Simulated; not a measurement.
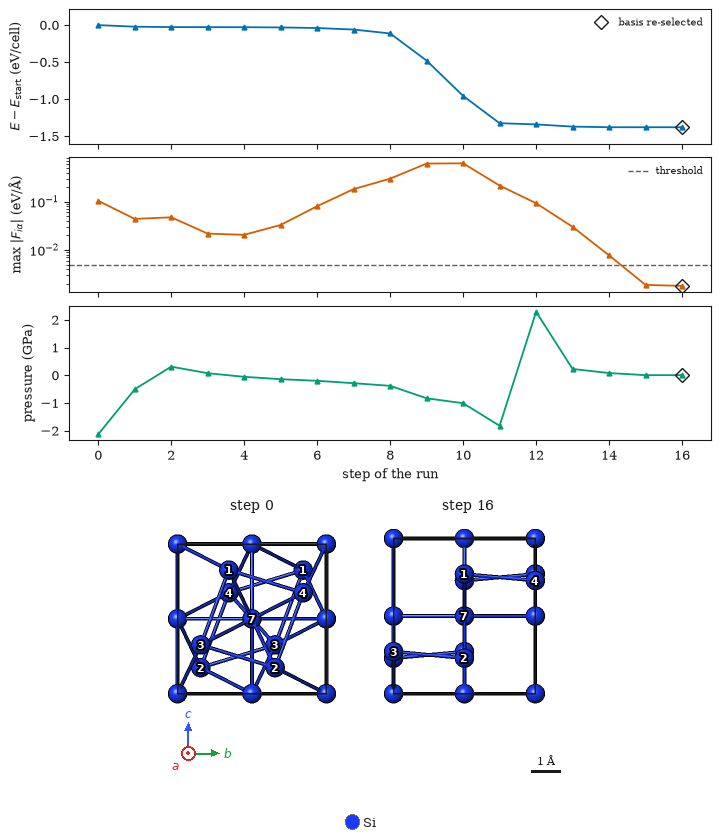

First and last geometry of a relaxation of crystalline Si (set up in Cmce), with the history of the run. The picture is a ball-and-stick view of the conventional cell (2 times the calculation's cell), seen along the a axis. Lengths and directions refer to the drawn axes.

All numbers below come from an electronic-structure code, DFT r2SCAN, scalar-relativistic, plane waves, PAW. (plane-wave cutoff 500 eV; k-point mesh 8 × 8 × 8; occupations gaussian; smearing width 0.1 eV; no spin polarisation; cell and atoms relaxed; force threshold 0.005 eV/Å; at most 80 steps)

### Did the run converge, and what did it change?

It converged. The largest moves relative to the cell, 0.82 Å, are those of Si atoms. The drawn cell changes as follows: a 8.750 → 9.208 Å (+5.2 %), b 5.155 → 4.911 Å (−4.7 %), c 5.183 → 5.375 Å (+3.7 %); the volume changes by +4.0 %. Among the contacts that change: Si–Si 2.768 → 3.640 Å, Si–Si 3.740 → 2.912 Å, Si–Si 2.684 → 3.442 Å, Si–Si 2.695 → 2.466 Å. Among the angles between lasting bonds that change: Si–Si–Si 148.6° → 95.2°, Si–Si–Si 65.3° → 95.2°, Si–Si–Si 61.0° → 87.0°. The space group (tolerance 0.01 Å) goes from Cmce (No. 64) to Fmmm (No. 69). The energy falls by 1.379 eV per cell of the calculation in 15 accepted moves (16 points after the start). The largest force component goes from 0.1 to 0.0018 eV/Å. The pressure goes from −2.13 to 0.01 GPa. The SCF was repeated once at an unchanged geometry on a basis and grid sized afresh for the cell, which shifted the energy by less than 0.05 meV per cell of the calculation at most.

Run time: a run of the r2SCAN cell relaxation behind this (8 atoms in its input) took 6.3 min (wall time) on 2 threads of Arm Neoverse V2, with a peak memory of 0.82 GiB. The command was `dft run input.yaml --threads 2 --pin off --max-ram 5120MiB --backend cpu --events-out ev --progress --plain --runs-dir out`. The host was shared with other jobs. The program was a development build.
